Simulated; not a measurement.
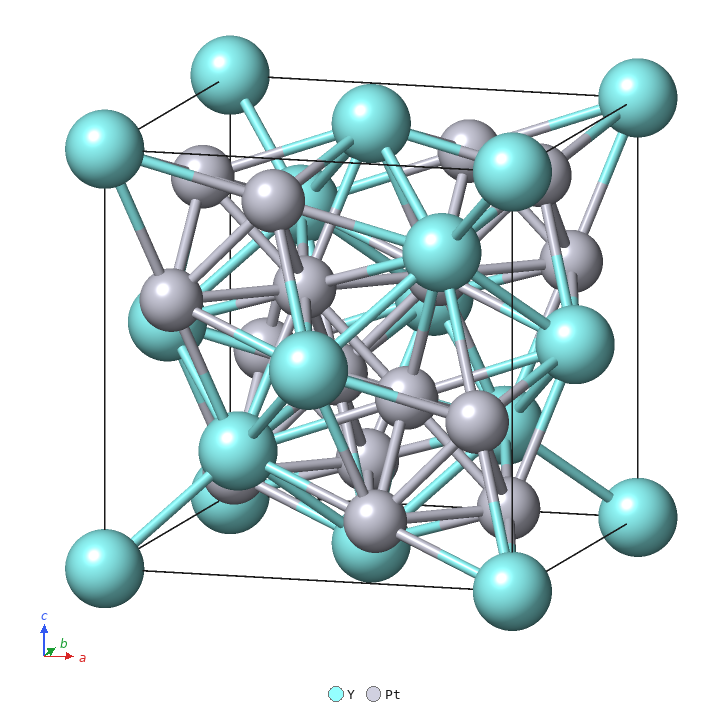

A ball-and-stick rendering, viewed slightly off an axis. Thin lines show the conventional unit cell, with boundary atoms drawn in all their periodic places. Cell: a = 7.70 Å, b = 7.70 Å, c = 7.70 Å, α = 90.00°, β = 90.00°, γ = 90.00°.

It goes back to a structure as deposited in the Crystallography Open Database. Earlier steps of the study may have refined or changed the cell and positions. It was run through an electronic-structure code as a DFT input.

What can be read from this drawing?

Composition: YPt2. The atoms follow space group Fd-3m (No. 227); the Bravais lattice is face-centred cubic. It adopts the structure known as cubic Laves phase (C15, MgCu₂ type). Cell content 8 Y, 16 Pt; Z = 8. Y is coordinated by twelve Pt and four Y (about 3.2 Å to Pt, 3.3 Å to Y). Each Pt atom is coordinated by six Y and six Pt (about 3.2 Å to Y, 2.7 Å to Pt). The bonds build a three-dimensional framework.

Theory: DFT PBE, scalar-relativistic, plane waves, PAW. Numerical settings: wavefunction cutoff 420 eV, k-points about 0.18 Å⁻¹ apart, Gaussian smearing of 0.1 eV, no spin polarisation.

Is the electronic structure metallic or gapped?

No gap: in this calculation bands cross the Fermi level.

Give the Bader charge of each element.

Y +1.67 e; Pt -0.83 e.

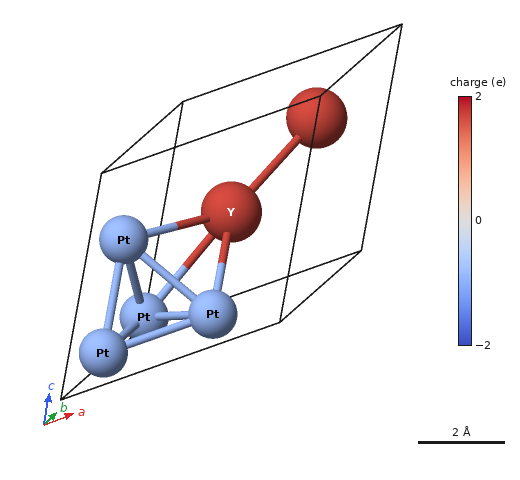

The atoms coloured by those charges. The run's cell of 6 atoms is drawn, so axes and origin can differ from the first picture.

Is the structure relaxed at this level of theory?

Yes. All forces vanish to within 0.01 eV/Å. The pressure is 0.0 GPa, close to zero.

Cost: the PBE single point behind this (6 atoms in its input) took 71 s of wall time on one thread of Intel Xeon Platinum 8488C (Sapphire Rapids). Command: `dft run input.yaml --threads 1 --pin off --max-ram 2560MiB --backend cpu --events-out ev --progress --plain --runs-dir out`. The host was shared, and the program was a development build.
